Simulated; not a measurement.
## Run report: Ti, band-structure calculation

System: Ti (1 atom in the cell).
Method: DFT r2SCAN, scalar-relativistic, plane waves, PAW, no spin polarisation.

The structure derives from an entry of the Crystallography Open Database. Figures and captions count atoms from 1; the log counts them from 0 in places.

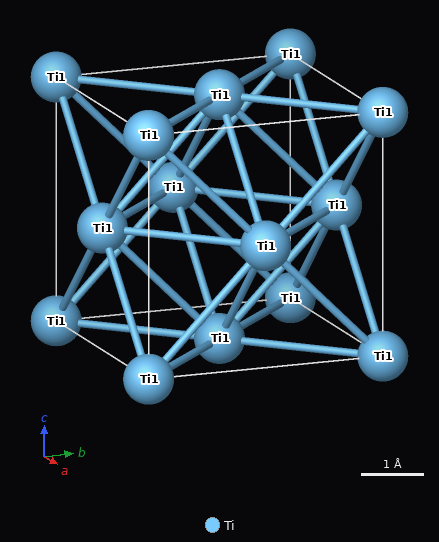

Fig. 1: The structure (ball-and-stick view of the cell 4 times as large as that of the calculation, set on its symmetry axes, seen slightly off an axis; atoms are numbered from 1 in the order of the input).

Key numbers:

- outcome: converged
- space group (tolerance 0.01 Å): Fm-3m (225)
- electrons treated: 12
- free energy: −2504.3026 eV
- Fermi energy: 13.251 eV
- gap on the k-point mesh: none (metallic)
- pressure: 0.02 GPa
- largest force (length of the vector): under 0.001 eV/Å
- hardware: 1 thread of Intel Xeon (Sapphire Rapids), 192 GiB of memory available, shared host
- wall time: 17 s
- peak memory: 0.43 GiB

Input:
```yaml
crystal:
  lattice:
    - [0.0, 2.0551516154, 2.0551516154]
    - [2.0551516154, 0.0, 2.0551516154]
    - [2.0551516154, 2.0551516154, 0.0]
  atoms:
    - { symbol: Ti, position: [0.0, 0.0, 0.0] }
basis:
  ecutwfc: 500
kpoints:
  mp_grid: { grid: [18, 18, 18] }
  band_path:
    path:
      - [[0.0, 0.0, 0.0], [0.5, 0.0, 0.5], [0.625, 0.25, 0.625]]
      - [[0.375, 0.375, 0.75], [0.0, 0.0, 0.0], [0.5, 0.5, 0.5], [0.5, 0.25, 0.75], [0.5, 0.0, 0.5]]
    npoints: 14
hamiltonian:
  xc: r2scan
scf:
  occupations: { method: gaussian, width: 0.1 }
  n_extra_bands: 6
output:
  forces: true
  stress: true
  eigenvalues: true
  populations: true
  dos: { projected: true, de: 0.02, nscf_kmesh: { grid: [27, 27, 27] } }
  bader: true
  write_density: true
  write_potential: true
  elf: true
  volumetric_format: npy
```

Run as:
```bash
dft run input.yaml --threads 1 --pin off --max-ram 2560MiB --backend cpu --events-out ev --progress --plain --runs-dir out
```

What the program printed:
```
scf.n_extra_bands = 6 over 6 filled bands (N_el = 12.0): the run solves 12 bands
Engine: dft, x86_64-unknown-linux-gnu
Pseudopotentials: kind: paw
Pseudopotential: Ti, paw, valence charge 12, recommended cutoff 500 eV (meta_gga), Ti.paw
Functional definition: r2SCAN
  parameter k0 = 0.174
  parameter k1 = 0.065
  parameter a1 = 4.9479
  exchange = r2scan_x(k0 = k0, k1 = k1, a1 = a1)
  correlation = r2scan_c
Crystal: 1 atoms, lattice volume = 17.360 Å³
Basis set: ecut = 500 eV, 459 PW (Γ), exchange–correlation on 96×96×96 points (64 copies of the dense FFT grid, shifted against one another)
Bands: 12, of which v1, the nominal top of the filled ones, is band 6 counted from 1 (5 counted from 0)
Symmetry: 48 space group operations
Space group: Fm-3m (ITA 225), of the structure as read, at distance tolerance 2.6e-5 Å
k-points: 195 of 5832
Non-local potential: Ti, projectors of the file, l = 0: 3, l = 1: 2, l = 2: 3, l = 3: 1
PAW form: soft (Blöchl's): semilocal exchange-correlation on the pseudo side does not see the compensation charge
PAW frozen core: Ti, regenerated for the run's functional (the file was generated under x = pbe(κ = 0.804, μ = 0.2195149727645171), c = pbe(β = 0.06672455060314922))
PAW one-centre angular grid: Ti, 590 points (default); XC on 160 Gauss nodes
Initial density: superposition of atomic densities (neutral atoms: chi_scale 0, normalization atom), corrected by the library's trained network
Initial wavefunctions: pseudopotential atomic-orbital guess
Functional: x = r2scan, c = r2scan; τ floored in thin density (d = 2e-4 eV/Å³)
SCF iter   1: F=—  HF=-2504.285234 eV  |F-HF|=—  |Δ(HF+E_count)|=         —  Δρ=1.58e-2  dr2=4.04e-2  dr2_τ=8.04e-3  ethr=1.77e-3  ⟨swp⟩=4.8  Hψ=11972  notcnv=0
preconditioner: auto → none  [metal: Δε(μ)=0.028 eV  Ē_g=7.767 eV  σ=0.100 eV  W_gap=0.16  n_scr=0 (ndim 8)  ℏωp=17.8 eV  f_vac=0.000  D(μ)=1.41/eV (n_scr^D=14)]
SCF iter   2: F=—  HF=-2504.302753 eV  |F-HF|=—  |Δ(HF+E_count)|=   1.75e-2  Δρ=5.05e-3  dr2=2.95e-3  dr2_τ=9.08e-4  ethr=3.36e-4  ⟨swp⟩=2.9  Hψ=5718  notcnv=0  defer=304
SCF iter   3: F=—  HF=-2504.302173 eV  |F-HF|=—  |Δ(HF+E_count)|=   5.81e-4  Δρ=1.74e-3  dr2=1.72e-4  dr2_τ=7.19e-5  ethr=2.46e-5  ⟨swp⟩=3.0  Hψ=3990  notcnv=0  defer=304
SCF iter   4: F=—  HF=-2504.302614 eV  |F-HF|=—  |Δ(HF+E_count)|=   4.42e-4  Δρ=1.51e-4  dr2=2.13e-6  dr2_τ=4.77e-7  ethr=1.43e-6  ⟨swp⟩=2.0  Hψ=3156  notcnv=0  defer=304
SCF iter   5: F=—  HF=-2504.302620 eV  |F-HF|=—  |Δ(HF+E_count)|=   5.25e-6  Δρ=2.98e-5  dr2=7.39e-8  dr2_τ=9.31e-9  ethr=1.78e-8  ⟨swp⟩=2.7  Hψ=3126  notcnv=0  defer=304
SCF iter   6: F=-2504.302620 eV  HF=-2504.302620 eV  |F-HF|=5.41e-9  |Δ(HF+E_count)|=   1.46e-7  Δρ=4.53e-6  dr2=2.37e-9  dr2_τ=5.83e-10  ethr=6.15e-10  ⟨swp⟩=8.2  Hψ=13062  notcnv=0
SCF 1 converged in 6 iterations: F = -2504.302620 eV  dr2 = 2.37e-9
  greatest PAW one-centre occupation: 1.000 electrons in one spin orbital (limit 2), on the Ti atom at site 0 (counted from 0), in its partial waves of l = 1
NSCF: frozen V_eff on 86 k-points
NSCF: frozen V_eff on 560 k-points
SCF converged after 6 iterations
Free energy (F): -2504.302620 eV
Harris-Foulkes:  -2504.302620 eV  (|F-HF|=5.41e-9)
Internal energy: -2504.295212 eV  (E = F + TS)
E sigma→0 (E₀):  -2504.298916 eV
Entropy (-TS):   -0.007408 eV (-7.408 meV/atom)
Fermi energy:    13.250564 eV
--- Per-component energies (eV) ---
  E_band       = -170.464126
  E_kinetic    = 272.446471
  E_local      = -809.018017  (includes V_loc(G=0)·N_el)
  E_nonlocal   = 7.302954
  E_hartree    = 331.198800
  E_xc         = -92.789408
  E_vxc        = -132.669424  (∫ρ·V_xc dr)
  E_paw        = -1056.706419  (= ΣΔE_a)
  E_vpaw       = -180.072359  (= ΣTr[D̂ρ^β])
  E_aug_tail   = 0.000089  (compensation charges beyond the density's cutoff)
  E_vtau       = 9.150183  (kinetic-family band-sum trace: ∫τ·v_τ [+ j·A + Jᵃ·Aᵃ] dr)
  E_ewald      = -1156.476226
  E_core_change = -0.253457  (= ΣΔE_core)
  E_smearing   = -0.007408  (= −TS)
  E_closure    = 0.000000  (closes the sum)
  Σ components = -2504.302620   (vs F -2504.302620, Δ=0.00e0)
--- Forces (eV/Å), atoms counted from 1 ---
  atom   1  Ti    -0.00000000    -0.00000000     0.00000000
  max |Σ_I F_I| component: 5.96e-32 eV/Å
--- Stress (GPa, compression-positive) ---
        0.021458       0.000000       0.000000
        0.000000       0.021458       0.000000
        0.000000       0.000000       0.021458
  P = ⅓ Tr σ = 0.0215 GPa (0.215 kbar)
--- Band table (eV; the first three rows and the last of 195) ---
  k-point 0: bands = ["-45.8173", "-20.6092", "-20.6092", "-20.6092", "6.7548", "14.2474", "14.2474", "14.2474", "16.0506", "16.0506", "29.0539", "33.9438"]
  k-point 1: bands = ["-45.8135", "-20.6310", "-20.6119", "-20.6119", "6.8597", "14.1792", "14.2852", "14.2852", "16.0252", "16.0252", "29.1375", "33.0489"]
  k-point 2: bands = ["-45.8025", "-20.6935", "-20.6196", "-20.6196", "7.1673", "13.9923", "14.3842", "14.3842", "15.9666", "15.9666", "29.2786", "31.4838"]
  k-point 194: bands = ["-45.6471", "-21.0928", "-21.0221", "-20.8618", "11.6465", "12.5533", "13.1434", "15.6942", "17.3142", "21.3760", "22.5426", "24.0876"]
--- Löwdin populations: 1 site ---
  site symbol       q [e]
     0     Ti     11.8348
  spilling = 0.013765 (of n_electrons = 12.000000)
--- Bader charges: 1 site ---
  site symbol  charge [e]  shift [e] shared [e]
     0     Ti      0.0400     0.0000     0.0000
  maxima off the nuclei: 3, with 0.0400 electrons
  on the straight line to a nucleus their density falls by 3.1e-4 to 3.5e-4 of itself; PAW files or a low cutoff
  can make one that falls by little (a run on other files and one at a higher cutoff tell): if they did, read the shared
  charge, to which what the maxima have on the atom's side is counted
  estimated error of the sums over rays = 3.3e-4 e
```

File populations.tsv:
```
# site	symbol	l	j	q
# orbitals = lowdin
# n_electrons = 12.000000
# spilling = 0.013765
0	Ti	0_3S	-	1.925202
0	Ti	0_4S	-	0.939285
0	Ti	1_3P	-	5.988949
0	Ti	2_3D	-	2.981382
```

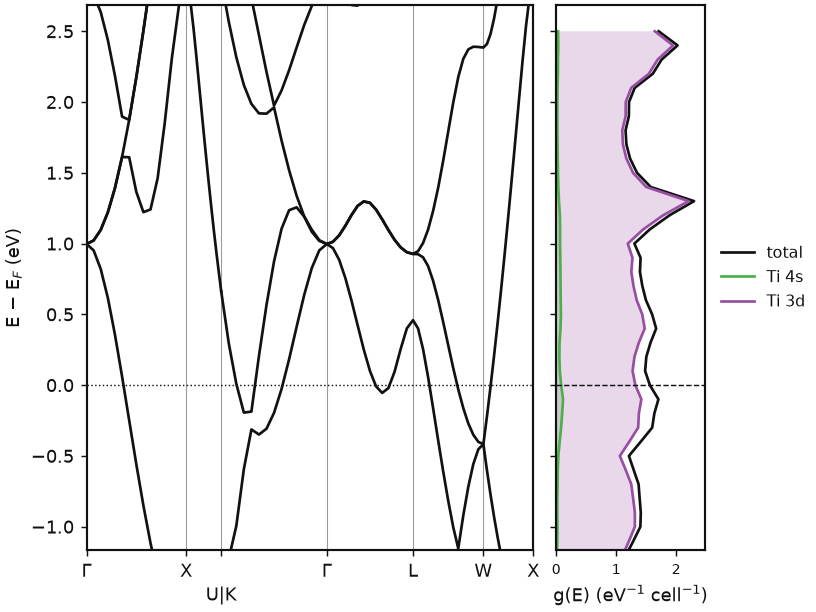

Fig. 2: Band structure along Γ–X–U|K–Γ–L–W–X and density of states (projected on Löwdin-orthogonalised atomic shells), with energies from the Fermi level. Bands cross the Fermi level: a metal at this level of theory.

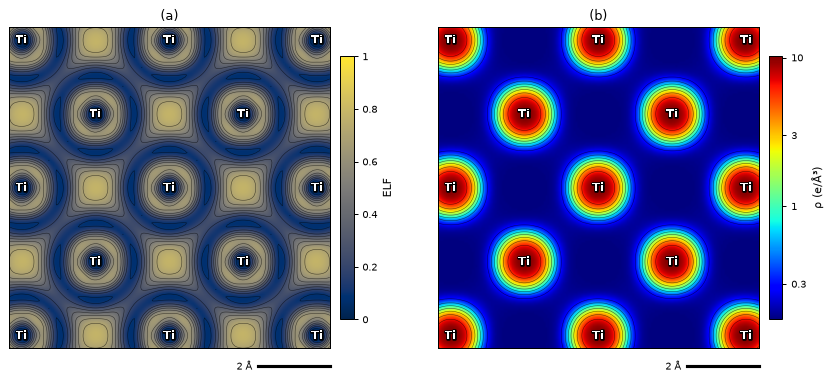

Fig. 3: (a) electron localisation function; (b) valence charge density (pseudo) on the (010) plane of the conventional cell. Atoms in the plane: Ti. Ti–Ti (2.91 Å): the density is about 0.19 e/Å³ at the midpoint; the ELF is about 0.25 at the midpoint; no localised pair between them. Away from the nuclei the density in this plane falls to 0.17 e/Å³ at its lowest.  The strong features right at Ti lie inside the PAW spheres (semicore, d or f shells) and say nothing about bonding. The plotted fields are those of the smooth pseudo-waves, so they aren't physical inside the PAW spheres.

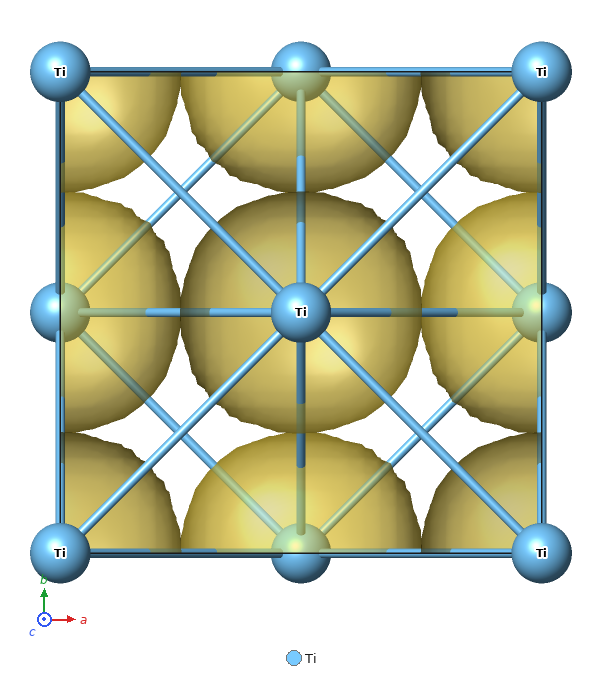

Fig. 4: Isosurface of the valence charge density (pseudo) at 0.3 e/Å³ (yellow), seen along the c axis. Sticks mark near contacts. The outline is the cell set on symmetry axes. At this value the density breaks into separate islands; it holds about 80 % of the electrons treated as valence (semicore included). It is pinched off along the Ti–Ti (2.91 Å) contacts. On the grid the lowest density along these lines, outside the cores, is 0.19 e/Å³ (Ti–Ti, 2.91 Å).
